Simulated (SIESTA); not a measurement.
## A series of single points on C

System: C (P6₃/mmc, 12 atoms in the cell).
Method: Kohn-Sham DFT of a periodic cell, LDA, PseudoDojo 0.4 standard, converted to PSML, no spin polarisation (SIESTA 5.4.2).

The 7 runs differ only in the geometry, by an even scaling of the cell at fixed fractional positions. The structure derives from an entry of the Crystallography Open Database.

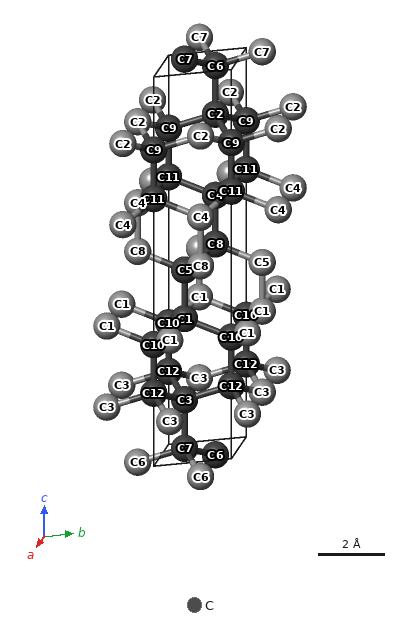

Figure 1. The structure of run 4 (ball-and-stick view of the cell of the calculation, seen slightly off an axis; neighbours outside the cell are drawn fainter; atoms are numbered from 1 in the order of the input). An atom can appear more than once, as a periodic image.

### Input of run 4
```
SystemName                      Carbon
SystemLabel                     C
NumberOfSpecies                 1
NumberOfAtoms                   12
%block ChemicalSpeciesLabel
  1   6 C
%endblock ChemicalSpeciesLabel

LatticeConstant                 1.0 Ang
%block LatticeVectors
     2.5221000000     0.0000000000     0.0000000000
    -1.2610500000     2.1842026709     0.0000000000
     0.0000000000     0.0000000000    12.3557000000
%endblock LatticeVectors
AtomicCoordinatesFormat         Fractional
%block AtomicCoordinatesAndAtomicSpecies
     0.6666666667     0.3333333333     0.3541700000  1  C
     0.3333333333     0.6666666667     0.8541700000  1  C
     0.6666666667     0.3333333333     0.1458300000  1  C
     0.3333333333     0.6666666667     0.6458300000  1  C
     0.6666666667     0.3333333333     0.4791700000  1  C
     0.3333333333     0.6666666667     0.9791700000  1  C
     0.6666666667     0.3333333333     0.0208300000  1  C
     0.3333333333     0.6666666667     0.5208300000  1  C
     0.0000000000     0.0000000000     0.8125000000  1  C
     0.0000000000     0.0000000000     0.3125000000  1  C
     0.0000000000     0.0000000000     0.6875000000  1  C
     0.0000000000     0.0000000000     0.1875000000  1  C
%endblock AtomicCoordinatesAndAtomicSpecies

%block kgrid.MonkhorstPack
    9   0   0  0.0
    0   9   0  0.0
    0   0   2  0.0
%endblock kgrid.MonkhorstPack
XC.Functional                   LDA
XC.Authors                      PW92
PAO.BasisSize                   DZP
PAO.EnergyShift                 0.003 Ry
Mesh.Cutoff                     500 Ry
OccupationFunction              FD
ElectronicTemperature           0.05 eV
MaxSCFIterations                120
SCF.MustConverge                false
SCF.Mixer.Method                Pulay
SCF.Mixer.Weight                0.25
SCF.Mixer.History               8
SCF.DM.Tolerance                5.0e-05
SCF.H.Tolerance                 1.0e-03 eV
WriteForces                     true
Charge.Mulliken                 end
```

Command:
```bash
siesta < C.fdf > C.out 2>&1
```

Run 3 differs from it as follows:
```diff
-     2.5221000000     0.0000000000     0.0000000000
-    -1.2610500000     2.1842026709     0.0000000000
-     0.0000000000     0.0000000000    12.3557000000
+     2.5051726443     0.0000000000     0.0000000000
+    -1.2525863222     2.1695431509     0.0000000000
+     0.0000000000     0.0000000000    12.2727733403
```

### Results, with one run withheld

| run | volume per atom (Å³) | free energy per atom, from the lowest run given (meV) | pressure (GPa) | gap on the mesh (eV) |
| --- | --- | --- | --- | --- |
| 1 | 5.332 | 25.21 | 27.83 | 4.67 |
| 2 | 5.445 | 9.49 | 16.75 | 4.61 |
| 3 | 5.559 | ? | ? | ? |
| 4 | 5.672 | 0.00 | −2.72 | 4.49 |
| 5 | 5.786 | 4.97 | −11.23 | 4.43 |
| 6 | 5.899 | 15.71 | −19.02 | 4.37 |
| 7 | 6.012 | 31.73 | −26.10 | 4.31 |

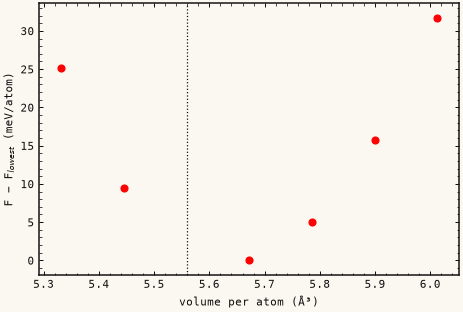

Figure 2. Free energy per atom of the runs given; the dotted line marks run 3.

What should run 3 give?

A cubic polynomial in V^(−2/3) (the Birch–Murnaghan form), fitted to the 6 runs given, misses them by at most 0.04 meV per atom. With x = V^(−2/3) − 0.31403 Å⁻², it reads F = 0.16706 − 600.12 x + 1.8145e+05 x² − 1.753e+05 x³ (meV per atom). At run 3 it gives 1.27 meV per atom, and the run itself gives 1.30. The slope of the fit gives a pressure −dF/dV of 6.56 GPa there, and the run prints 6.55 GPa. The fit has its minimum at 5.638 Å³ per atom, where V d²F/dV² gives 455 GPa. Cell shape and fractional positions are held, so this is the stiffness under even scaling; the relaxed bulk modulus wasn't computed. The gap on the mesh goes, without turning, from 4.67 eV in run 1 to 4.31 eV in run 7; run 3 has 4.55 eV. These are gaps of this functional on this mesh, which can miss the band edges; they aren't the measured gap.

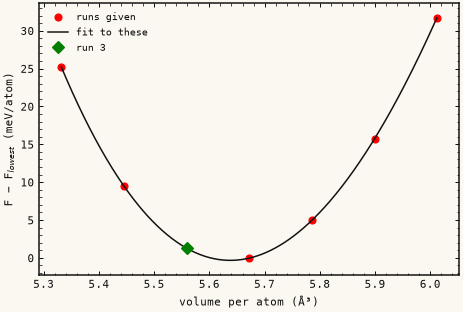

Figure 3. The fit and the withheld run.

### Some lines of the output (run 3)
```
[...]
outcell: Cell volume (Ang**3)        :     66.7035
stepf: Fermi-Dirac step function
siesta: Etot    =     -1966.796437
siesta: FreeEng =     -1966.796437
        iscf     Eharris(eV)        E_KS(eV)     FreeEng(eV)     dDmax    Ef(eV) dHmax(eV)
siesta: E_KS(eV) =            -1967.6205
siesta: E_KS - E_eggbox =     -1967.6205
siesta: Etot    =     -1967.620525
siesta: FreeEng =     -1967.620525
siesta:         Fermi =      -5.001063
siesta: Cell volume =         66.703507 Ang**3
    Orbital volume contribution        =           7.022174 eV
```

Notes: Points of doubt noted for this run: mulliken charges mean little with such far-reaching orbitals. With a small basis of atomic orbitals these values can differ much from converged plane-wave results.

Cost: 7 timed runs behind this (LDA single point; inputs of 12 atoms) needed 2.5 to 3.3 min of wall time each (median 2.8 min), on one thread of Arm Neoverse V1. The hosts were shared, so the times are rough.
